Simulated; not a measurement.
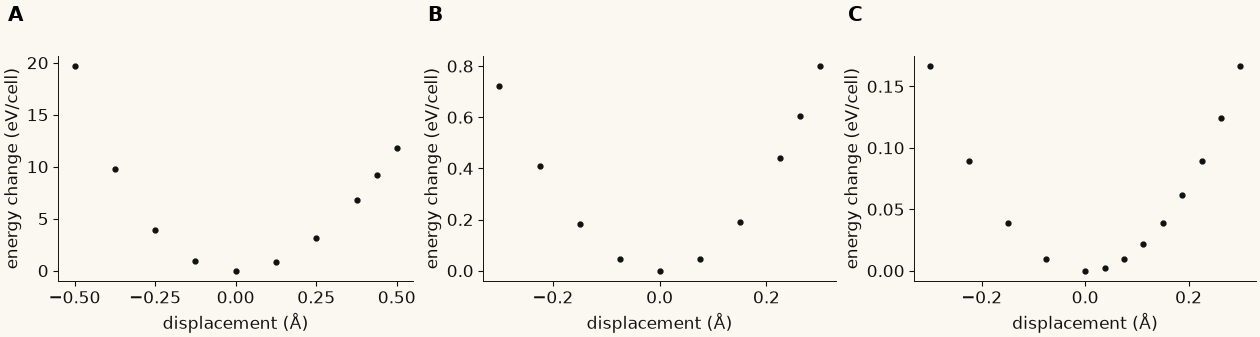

Each panel shows the energy change against displacement for one of these solids: Al₃GaN₄, Pm (No. 6), 10.6 Å³/atom, moved element Ga, direction [0.70711, -0.70711, 0.0]; MgAu, Pm-3m (No. 221), 17.3 Å³/atom, moved element Mg, direction [-0.57735, -0.57735, -0.57735]; SiO₂, P3_121 (No. 152), 12.6 Å³/atom, moved element Si, direction [0.70711, 0.70711, 0.0].

Computed with an electronic-structure code: all atoms of one element of a crystal moved along a line, all else fixed, by plane-wave density functional theory with PAW datasets, free energies less that of the undisturbed cell, pressure positive in compression; scalar-relativistic. Level: r2SCAN, no spin polarisation.

Q: Which panel belongs to which solid?

A: A is SiO₂ (energy change from 0.0 eV/cell to 19.7 eV/cell); B is Al₃GaN₄ (energy change from 0.0000 eV/cell to 0.7996 eV/cell); C is MgAu (energy change from 0.0000 eV/cell to 0.1664 eV/cell).

For MgAu, limits of the calculation: reference crystal is not relaxed.

For SiO₂, limits of the calculation: atoms far too close at some points of the scan.

Time and hardware: 29 of the runs behind this (r2SCAN single point; inputs of 2 to 9 atoms) took 8.4 to 26 s of wall time each (median 12 s), on 1 to 2 threads of various AMD EPYC, Arm Neoverse and Intel Xeon processors. The hosts were shared, and the program was a development build.
